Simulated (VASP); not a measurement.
## Ge$_{35}$P: single-point calculation (part 1 of 4)

The run: single-point calculation of Ge$_{35}$P (defect cell, 36 atoms in the cell). Method and program: Kohn-Sham DFT of a periodic cell, PBEsol, VASP PAW PBE potentials, recommended, no spin polarisation (VASP 6.6.1).

The structure derives from an entry of the Crystallography Open Database. It belongs to a series of runs on one base structure; here: grid = ENCUT=350 dk=0.45 cell=3x3x2 ISMEAR=0 SIGMA=0.05 LREAL=Auto EDIFF=1e-06.

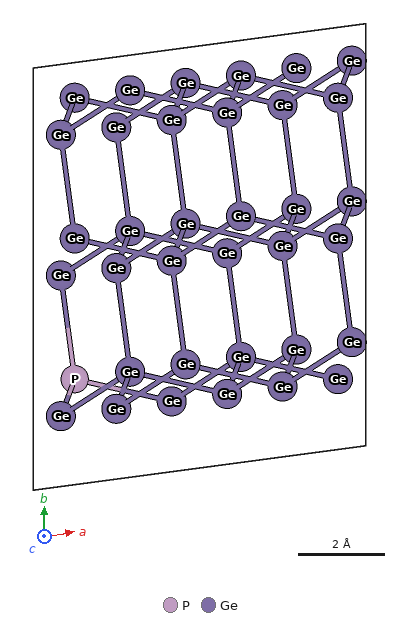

Figure 1. The input geometry (ball-and-stick view of the reduced cell, along the c axis). An atom can appear more than once, as a periodic image. Near neighbours in the periodic cell (some may lie outside the picture): P has 4 Ge at 2.45 Å; Ge has 4 Ge at 2.45 Å; Ge has 3 Ge at 2.45 Å and 1 P at 2.45 Å.

Results in brief:

```json
{"quantity": "outcome", "value": "converged"}
{"quantity": "electrons treated", "value": "495"}
{"quantity": "free energy", "value": "−177.5206 eV"}
{"quantity": "gap on the k-point mesh", "value": "none (metallic)"}
{"quantity": "pressure", "value": "0.69 GPa"}
{"quantity": "largest force (length of the vector)", "value": "0.290 eV/Å"}
{"quantity": "hardware", "value": "4 threads of Intel Xeon (Emerald Rapids), 128 GiB of memory available, shared host"}
```

Settings noted for this run: grid = ENCUT=350 dk=0.45 cell=3x3x2 ISMEAR=0 SIGMA=0.05 LREAL=Auto EDIFF=1e-06. The settings depart from the standard set-up of this series, which can bear on the numbers.

INCAR:
```
SYSTEM = Ge35P
PREC = Accurate
ENCUT = 350
EDIFF = 1E-6
ISMEAR = 0
SIGMA = 0.05
LREAL = Auto
LASPH = .TRUE.
NELM = 120
ALGO = Fast
ISIF = 2
LWAVE = .FALSE.
LCHARG = .FALSE.
GGA = PS
NBANDS = 260
NCORE = 1
KPAR = 2
```

KPOINTS:
```
Automatic mesh
0
G
  2 2 3
  0 0 0
```

POSCAR:
```
Ge35P
1.0
    0.0000000000      8.4867300000      8.4867300000
    8.4867300000      0.0000000000      8.4867300000
    5.6578200000      5.6578200000      0.0000000000
P Ge
1 35
Direct
    0.2500000000      0.2500000000      0.3750000000
    0.2500000000      0.2500000000      0.8750000000
    0.2500000000      0.5833333333      0.3750000000
    0.2500000000      0.5833333333      0.8750000000
    0.2500000000      0.9166666667      0.3750000000
    0.2500000000      0.9166666667      0.8750000000
    0.5833333333      0.2500000000      0.3750000000
    0.5833333333      0.2500000000      0.8750000000
    0.5833333333      0.5833333333      0.3750000000
    0.5833333333      0.5833333333      0.8750000000
    0.5833333333      0.9166666667      0.3750000000
    0.5833333333      0.9166666667      0.8750000000
    0.9166666667      0.2500000000      0.3750000000
    0.9166666667      0.2500000000      0.8750000000
    0.9166666667      0.5833333333      0.3750000000
    0.9166666667      0.5833333333      0.8750000000
    0.9166666667      0.9166666667      0.3750000000
    0.9166666667      0.9166666667      0.8750000000
    0.1666666667      0.1666666667      0.2500000000
    0.1666666667      0.1666666667      0.7500000000
    0.1666666667      0.5000000000      0.2500000000
    0.1666666667      0.5000000000      0.7500000000
    0.1666666667      0.8333333333      0.2500000000
    0.1666666667      0.8333333333      0.7500000000
    0.5000000000      0.1666666667      0.2500000000
    0.5000000000      0.1666666667      0.7500000000
    0.5000000000      0.5000000000      0.2500000000
    0.5000000000      0.5000000000      0.7500000000
    0.5000000000      0.8333333333      0.2500000000
    0.5000000000      0.8333333333      0.7500000000
    0.8333333333      0.1666666667      0.2500000000
    0.8333333333      0.1666666667      0.7500000000
    0.8333333333      0.5000000000      0.2500000000
    0.8333333333      0.5000000000      0.7500000000
    0.8333333333      0.8333333333      0.2500000000
    0.8333333333      0.8333333333      0.7500000000
```

Command:
```bash
cat potpaw_PBE.64/P/POTCAR potpaw_PBE.64/Ge_d/POTCAR > POTCAR
mpirun -np 4 vasp_std > vasp.out
```

OSZICAR:
```
N       E                     dE             d eps       ncg     rms          rms(c)
DAV:   1     0.819357202723E+04    0.81936E+04   -0.16547E+05  3256   0.431E+03
DAV:   2     0.181115456026E+04   -0.63824E+04   -0.63001E+04  3120   0.105E+03
DAV:   3     0.113507997710E+03   -0.16976E+04   -0.16650E+04  3292   0.304E+02
DAV:   4    -0.162520074789E+03   -0.27603E+03   -0.26810E+03  3488   0.116E+02
DAV:   5    -0.179590451693E+03   -0.17070E+02   -0.16730E+02  3360   0.296E+01    0.149E+01
RMM:   6    -0.178070809187E+03    0.15196E+01   -0.61433E+00  3646   0.599E+00    0.837E+00
RMM:   7    -0.177354601798E+03    0.71621E+00   -0.37565E+00  3750   0.425E+00    0.926E-01
RMM:   8    -0.177466195650E+03   -0.11159E+00   -0.11995E+00  4117   0.204E+00    0.697E-01
RMM:   9    -0.177499177424E+03   -0.32982E-01   -0.31081E-01  4932   0.881E-01    0.410E-01
RMM:  10    -0.177506955726E+03   -0.77783E-02   -0.94294E-02  3878   0.395E-01    0.359E-01
RMM:  11    -0.177511623468E+03   -0.46677E-02   -0.47525E-02  4553   0.165E-01    0.649E-02
RMM:  12    -0.177514653650E+03   -0.30302E-02   -0.29893E-02  4051   0.113E-01    0.889E-02
RMM:  13    -0.177516457118E+03   -0.18035E-02   -0.17772E-02  4698   0.446E-02    0.466E-02
RMM:  14    -0.177517784463E+03   -0.13273E-02   -0.12619E-02  3811   0.211E-02    0.115E-02
RMM:  15    -0.177518628236E+03   -0.84377E-03   -0.78140E-03  3324   0.120E-02    0.124E-02
RMM:  16    -0.177519262248E+03   -0.63401E-03   -0.58926E-03  2663   0.869E-03    0.806E-03
RMM:  17    -0.177519670846E+03   -0.40860E-03   -0.37253E-03  2489   0.563E-03    0.890E-03
RMM:  18    -0.177519988012E+03   -0.31717E-03   -0.28776E-03  3002   0.728E-03    0.133E-02
RMM:  19    -0.177520166742E+03   -0.17873E-03   -0.17859E-03  3226   0.123E-02    0.417E-03
RMM:  20    -0.177520307701E+03   -0.14096E-03   -0.13307E-03  2127   0.383E-03    0.524E-03
RMM:  21    -0.177520390640E+03   -0.82939E-04   -0.79309E-04  1902   0.315E-03    0.566E-03
RMM:  22    -0.177520451511E+03   -0.60871E-04   -0.59210E-04  2429   0.363E-03    0.602E-03
RMM:  23    -0.177520486645E+03   -0.35134E-04   -0.35146E-04  2139   0.247E-03    0.568E-03
RMM:  24    -0.177520513603E+03   -0.26958E-04   -0.25917E-04  2034   0.301E-03    0.742E-03
RMM:  25    -0.177520530977E+03   -0.17374E-04   -0.15942E-04  2380   0.388E-03    0.967E-03
RMM:  26    -0.177520540482E+03   -0.95052E-05   -0.11364E-04  2048   0.264E-03    0.803E-03
RMM:  27    -0.177520546010E+03   -0.55278E-05   -0.70945E-05  2304   0.268E-03    0.627E-03
RMM:  28    -0.177520550288E+03   -0.42772E-05   -0.49686E-05  1976   0.184E-03    0.536E-03
RMM:  29    -0.177520553141E+03   -0.28538E-05   -0.32052E-05  1338   0.223E-03    0.484E-03
RMM:  30    -0.177520555170E+03   -0.20291E-05   -0.21733E-05   994   0.127E-03    0.468E-03
RMM:  31    -0.177520556379E+03   -0.12085E-05   -0.23377E-05  2966   0.492E-03    0.755E-04
RMM:  32    -0.177520558218E+03   -0.18395E-05   -0.13321E-05  2317   0.228E-03    0.219E-03
RMM:  33    -0.177520558440E+03   -0.22208E-06   -0.60769E-06  1801   0.185E-03
   1 F= -.17752056E+03 E0= -.17751691E+03  d E =-.730025E-02
```

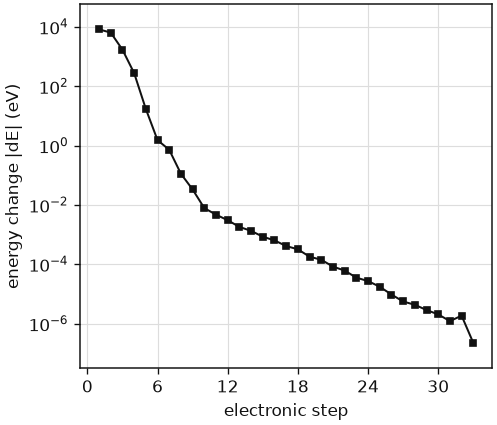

Figure 2. Convergence of the self-consistent field: energy change |dE| against the electronic step. It takes 33 electronic steps.

Parts of OUTCAR:
```
SYSTEM = Ge35P
   PREC = Accurate
   ENCUT = 350
   EDIFF = 1E-6
   ISMEAR = 0
   LREAL = Auto
   LASPH = .TRUE.
   NELM = 120
   ISIF = 2
   GGA = PS

 Found      6 irreducible k-points:

 Following reciprocal coordinates:
            Coordinates               Weight
  0.000000  0.000000  0.000000      1.000000
  0.500000  0.000000  0.000000      2.000000
  0.500000  0.500000  0.000000      1.000000
  0.000000  0.000000  0.333333      2.000000
  0.500000  0.000000  0.333333      4.000000
  0.500000  0.500000  0.333333      2.000000
   k-points           NKPTS =      6   k-points in BZ     NKDIM =      6   number of bands    NBANDS=    260
   number of dos      NEDOS =    301   number of ions     NIONS =     36
   total plane-waves  NPLWV = 320000
   dimension x,y,z NGX =    80 NGY =   80 NGZ =   50
   dimension x,y,z NGXF=   160 NGYF=  160 NGZF=  100
   ions per type =               1  35
   NGX,Y,Z   is equivalent  to a cutoff of  11.08, 11.08, 10.39 a.u.
   NGXF,Y,Z  is equivalent  to a cutoff of  22.16, 22.16, 20.78 a.u.
 SYSTEM =  Ge35P
   PREC   = accura    normal or accurate (medium, high low for compatibility)
   ISTART =      0    job   : 0-new  1-cont  2-samecut
   ICHARG =      2    charge: 1-file 2-atom 10-const
   ISPIN  =      1    spin polarized calculation?
   LNONCOLLINEAR =      F non collinear calculations
   LSORBIT =      F    spin-orbit coupling
   LASPH  =      T    aspherical Exc in radial PAW
   ENCUT  =  350.0 eV  25.72 Ry    5.07 a.u.  18.31 18.31 12.21*2*pi/ulx,y,z
   NELM   =    120;   NELMIN=  2; NELMDL= -5     # of ELM steps
   EDIFF  = 0.1E-05   stopping-criterion for ELM
   LREAL  =      T    real-space projection
   EDIFFG = 0.1E-04   stopping-criterion for IOM
   NSW    =      0    number of steps for IOM
   IBRION =     -1    ionic relax: 0-MD 1-quasi-New 2-CG
   NFREE  =      0    steps in history (QN), initial steepest desc. (CG)
   ISIF   =      2    stress and relaxation
   ISYM   =      2    0-nonsym 1-usesym 2-fastsym
   POTIM  = 0.5000    time-step for ionic-motion
   TEBEG  =    0.0;   TEEND  =   0.0 temperature during run
   PSTRESS=    0.0 pullay stress
   NELECT =     495.0000    total number of electrons
   NUPDOWN=      -1.0000    fix difference up-down
   EMIN   =  10.00;   EMAX   =-10.00  energy-range for DOS
   EFERMI =   0.00;   METHOD = LEGACY
   ISMEAR =     0;   SIGMA  =   0.05  broadening in eV -4-tet -1-fermi 0-gaus
   EFERMI_NEDOS =   21; number of points for ismear=-14 and -15
   IALGO  =     68    algorithm
   IMIX   =      4    mixing-type and parameters
     AMIX     =   0.40;   BMIX     =  1.00
     AMIX_MAG =   1.60;   BMIX_MAG =  1.00
  volume/ion in A,a.u.               =      22.64       152.78
  Fermi-wavevector in a.u.,A,eV,Ry     =   1.386404  2.619924 26.151992  1.922117
  Thomas-Fermi vector in A             =   2.510723
   LORBIT       =      0    0 simple, 1 ext, 2 COOP (PROOUT), +10 PAW based schemes
   GGA     = PS    functional components
   LHFCALC =     F    Hartree Fock is set to
   AEXX    =    0.0000 exact exchange contribution
   IVDW    =     0    specifies the selected vdW correction
   LEPSILON=     F    determine dielectric tensor
   LRPA    =     F    only Hartree local field effects (RPA)
 non-spin polarized calculation
 RMM-DIIS sequential band-by-band and
 Gauss-broadening in eV      SIGMA  =   0.05
  energy-cutoff  :      350.00
  volume of cell :      815.00
 maximum number of plane-waves:     12144
 NGX is ok and might be reduce to    80
   NGX = 37   NGY = 37   NGZ = 25

 number of electron     495.0000019 magnetization

 Free energy of the ion-electron system (eV)
  ---------------------------------------------------
  ext. energy  EPLUGINS =         0.00000000
  ---------------------------------------------------
  free energy    TOTEN  =      -177.52055844 eV

  energy without entropy =     -177.51325819  energy(sigma->0) =     -177.51690832

 E-fermi :   4.9786     XC(G=0): -10.0999     alpha+bet :-10.3971

 val. band max:        4.9703113356   @ k =   0.0000   0.0000   0.3333
 cond. band min:       5.0302453464   @ k =   0.0000   0.0000   0.0000
 fundamental gap:      0.0599340108
 Fermi energy:         4.9785523748

 k-point     1 :       0.0000    0.0000    0.0000
  band No.  band energies     occupation
      1     -20.0453      2.00000
      2     -20.0312      2.00000
      3     -20.0266      2.00000
      4     -20.0240      2.00000
      5     -20.0203      2.00000
      6     -20.0193      2.00000
      7     -20.0192      2.00000
      8     -20.0160      2.00000
      9     -20.0155      2.00000
     10     -20.0133      2.00000
     11     -20.0100      2.00000
     12     -20.0070      2.00000
     13     -19.9723      2.00000
     14     -19.9699      2.00000
     15     -19.9655      2.00000
     16     -19.9577      2.00000
     17     -19.9554      2.00000
     18     -19.9551      2.00000
     19     -19.9536      2.00000
     20     -19.9536      2.00000
     21     -19.8972      2.00000
     22     -19.8924      2.00000
     23     -19.8872      2.00000
     24     -19.8853      2.00000
     25     -19.8833      2.00000
     26     -19.8784      2.00000
     27     -19.8759      2.00000
     28     -19.8746      2.00000
     29     -19.8699      2.00000
     30     -19.8686      2.00000
     31     -19.8676      2.00000
     32     -19.8653      2.00000
     33     -19.8618      2.00000
     34     -19.8617      2.00000
     35     -19.8610      2.00000
     36     -19.8517      2.00000
     37     -19.8493      2.00000
     38     -19.8486      2.00000
     39     -19.8429      2.00000
     40     -19.8381      2.00000
     41     -19.8379      2.00000
     42     -19.8318      2.00000
     43     -19.8313      2.00000
     44     -19.8306      2.00000
     45     -19.8296      2.00000
     46     -19.8276      2.00000
     47     -19.8254      2.00000
     48     -19.8230      2.00000
     49     -19.8213      2.00000
     50     -19.8184      2.00000
     51     -19.8171      2.00000
     52     -19.8112      2.00000
     53     -19.8078      2.00000
     54     -19.8063      2.00000
     55     -19.8031      2.00000
     56     -19.8002      2.00000
     57     -19.7951      2.00000
     58     -19.7950      2.00000
     59     -19.7914      2.00000
     60     -19.7872      2.00000
     61     -19.7844      2.00000
     62     -19.7795      2.00000
     63     -19.7793      2.00000
     64     -19.7741      2.00000
     65     -19.7723      2.00000
     66     -19.7688      2.00000
     67     -19.7651      2.00000
     68     -19.7620      2.00000
     69     -19.7541      2.00000
     70     -19.7540      2.00000
     71     -19.7520      2.00000
     72     -19.7498      2.00000
     73     -19.7483      2.00000
     74     -19.7454      2.00000
     75     -19.7409      2.00000
     76     -19.7403      2.00000
     77     -19.7382      2.00000
     78     -19.7346      2.00000
     79     -19.7334      2.00000
     80     -19.7299      2.00000
     81     -19.7260      2.00000
     82     -19.7257      2.00000
     83     -19.7242      2.00000
     84     -19.7216      2.00000
     85     -19.7206      2.00000
     86     -19.7203      2.00000
     87     -19.7190      2.00000
     88     -19.7140      2.00000
     89     -19.7125      2.00000
     90     -19.7099      2.00000
     91     -19.7051      2.00000
     92     -19.7031      2.00000
     93     -19.7014      2.00000
     94     -19.7013      2.00000
     95     -19.6998      2.00000
     96     -19.6972      2.00000
     97     -19.6962      2.00000
     98     -19.6956      2.00000
     99     -19.6917      2.00000
    100     -19.6878      2.00000
    101     -19.6844      2.00000
    102     -19.6796      2.00000
    103     -19.6784      2.00000
    104     -19.6739      2.00000
    105     -19.6712      2.00000
    106     -19.6703      2.00000
    107     -19.6668      2.00000
    108     -19.6638      2.00000
    109     -19.6586      2.00000
    110     -19.6580      2.00000
    111     -19.6556      2.00000
    112     -19.6532      2.00000
    113     -19.6500      2.00000
    114     -19.6451      2.00000
    115     -19.6391      2.00000
    116     -19.6378      2.00000
    117     -19.6337      2.00000
    118     -19.6326      2.00000
    119     -19.6320      2.00000
    120     -19.6298      2.00000
    121     -19.6270      2.00000
    122     -19.6254      2.00000
    123     -19.6236      2.00000
    124     -19.6225      2.00000
    125     -19.6200      2.00000
    126     -19.6178      2.00000
    127     -19.6148      2.00000
    128     -19.6135      2.00000
    129     -19.6130      2.00000
    130     -19.6099      2.00000
    131     -19.6091      2.00000
    132     -19.6067      2.00000
    133     -19.6025      2.00000
    134     -19.5972      2.00000
    135     -19.5968      2.00000
    136     -19.5958      2.00000
    137     -19.5935      2.00000
    138     -19.5917      2.00000
    139     -19.5887      2.00000
    140     -19.5854      2.00000
    141     -19.5839      2.00000
    142     -19.5832      2.00000
    143     -19.5798      2.00000
    144     -19.5788      2.00000
    145     -19.5769      2.00000
    146     -19.5736      2.00000
    147     -19.5692      2.00000
    148     -19.5618      2.00000
    149     -19.5607      2.00000
    150     -19.5571      2.00000
    151     -19.5542      2.00000
    152     -19.5515      2.00000
    153     -19.5513      2.00000
    154     -19.5466      2.00000
    155     -19.5442      2.00000
    156     -19.5436      2.00000
    157     -19.5395      2.00000
    158     -19.5354      2.00000
    159     -19.5322      2.00000
    160     -19.5257      2.00000
    161     -19.5250      2.00000
    162     -19.5232      2.00000
    163     -19.5232      2.00000
    164     -19.5202      2.00000
    165     -19.5193      2.00000
    166     -19.5162      2.00000
    167     -19.5138      2.00000
    168     -19.5106      2.00000
    169     -19.5086      2.00000
    170     -19.5034      2.00000
    171     -19.4996      2.00000
    172     -19.4974      2.00000
    173     -19.4951      2.00000
    174     -19.4882      2.00000
    175     -19.4831      2.00000
    176      -8.0666      2.00000
    177      -7.1759      2.00000
    178      -6.6715      2.00000
    179      -6.6295      2.00000
    180      -6.6294      2.00000
    181      -6.3158      2.00000
    182      -6.1496      2.00000
    183      -6.0297      2.00000
    184      -5.9880      2.00000
    185      -5.8554      2.00000
    186      -5.3389      2.00000
    187      -5.0881      2.00000
    188      -5.0845      2.00000
    189      -5.0545      2.00000
    190      -4.9822      2.00000
    191      -4.9400      2.00000
    192      -4.9314      2.00000
    193      -4.9112      2.00000
    194      -3.3594      2.00000
    195      -3.0379      2.00000
    196      -3.0246      2.00000
    197      -2.9789      2.00000
    198      -2.9776      2.00000
    199      -2.8493      2.00000
    200      -2.8327      2.00000
    201      -2.8190      2.00000
    202      -2.7396      2.00000
    203      -2.0964      2.00000
    204      -2.0157      2.00000
    205      -1.5037      2.00000
    206      -1.4039      2.00000
    207      -1.3259      2.00000
    208      -1.2659      2.00000
    209      -1.2309      2.00000
```
